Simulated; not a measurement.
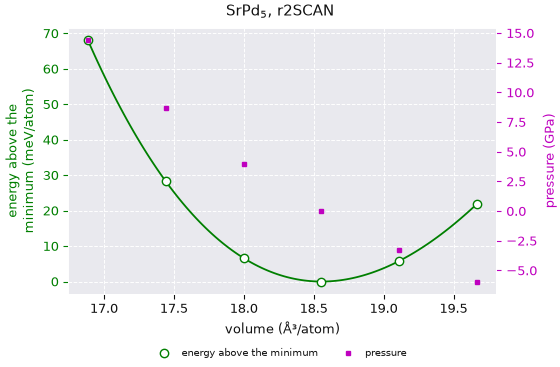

The picture above shows the energy above the minimum and pressure against volume for SrPd₅, space group P6/mmm (No. 191).

Cell as given: a = 5.414 Å, b = 5.414 Å, c = 4.385 Å, α = 90.00°, β = 90.00°, γ = 120.00°; 6 atoms.

How it was computed, with an electronic-structure code: third-order Birch-Murnaghan fit to density functional energies at scaled volumes of the given relaxed cell, shape and atoms relaxed at each volume (as far as symmetry leaves them free); energies count from the fitted minimum; plane waves with PAW datasets, Γ-centred k mesh. Level: r2SCAN, no spin polarisation.

wave cutoff 500 eV; k mesh 12×12×8; occupations Gaussian; smearing width 0.1 eV.

The numbers behind the figure:

| volume (Å³/atom) | energy above the minimum (meV/atom) | pressure (GPa) |
| --- | --- | --- |
| 16.885 | 68.1 | 14.41 |
| 17.441 | 28.3 | 8.70 |
| 17.998 | 6.6 | 3.96 |
| 18.555 | 0.0 | 0.02 |
| 19.111 | 5.8 | −3.24 |
| 19.668 | 21.9 | −5.93 |

Time and hardware: 6 of the runs behind this (inputs of 6 atoms) took 2.5 to 3.7 min of wall time each (median 2.8 min), on one thread of Arm Neoverse V1 or Intel Xeon Platinum 8488C (Sapphire Rapids). The hosts were shared with other jobs. The program was a development build.
